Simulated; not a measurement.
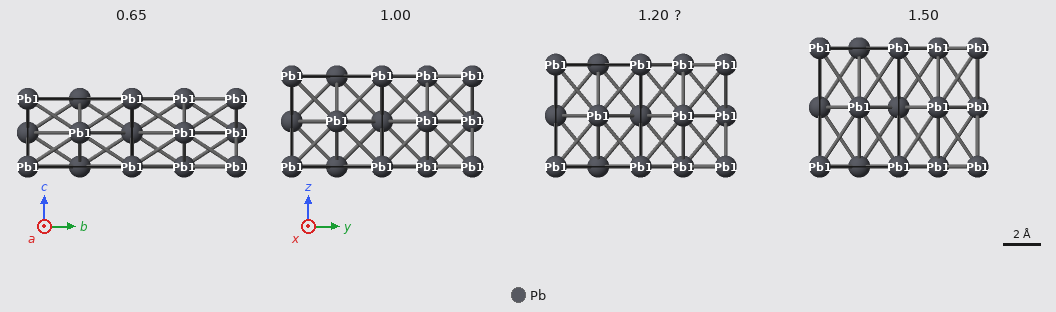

Solid Pb (Fm-3m): the ratio of the cell's length along z to its lengths across, counted as 1 for the reference, is changed at fixed volume (a tetragonal or Bain path), with the atoms kept at their fractional coordinates. x, y and z are the Cartesian axes of the input. A ball-and-stick model of the conventional cell (4 times the calculation's cell), repeated 1 × 2 × 1 with one cell outlined, seen along the a axis. Lengths and directions refer to the drawn axes.

Theory: DFT LDA, scalar-relativistic, plane waves, PAW. Set-up: plane-wave cutoff 420 eV; k-point mesh 18 × 18 × 18; occupations gaussian; smearing width 0.15 eV; no spin polarisation. Energies (free energies at the smearing named) are counted from the cell as listed in its source, which wasn't relaxed.

```tsv
axial ratio over its reference value	energy change (meV/atom)
0.650	28.3
0.707	36.7
0.780	26.7
0.850	11.2
0.920	2.4
0.960	0.2
1.000	0.0
1.050	−0.1
1.100	4.1
1.200	?
1.300	73.7
1.414	144.9
1.500	214.3
```

Question: One row is withheld. What is its energy?

Answer: A straight line between the two neighbours gives 38.9 meV/atom. A cubic through the four nearest rows (1.050, 1.100, 1.300, 1.414) gives, with Lagrange weights, (−0.4703)(−0.1) + (1.0223)(4.1) + (0.5632)(73.7) + (−0.1151)(144.9) = 29.1 meV/atom. The calculation gives 29.8 meV/atom, so the cubic is 0.7 meV/atom too low and the straight line 9.1 meV/atom too high, as the curve bends upwards here.

The whole profile:

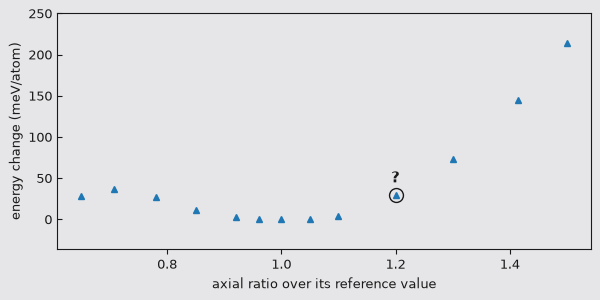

Time and hardware: 13 of the runs behind this (LDA single point) took 1.8 to 5.3 s of wall time each (median 4.3 s), on one thread (processor not recorded). The program was a development build.
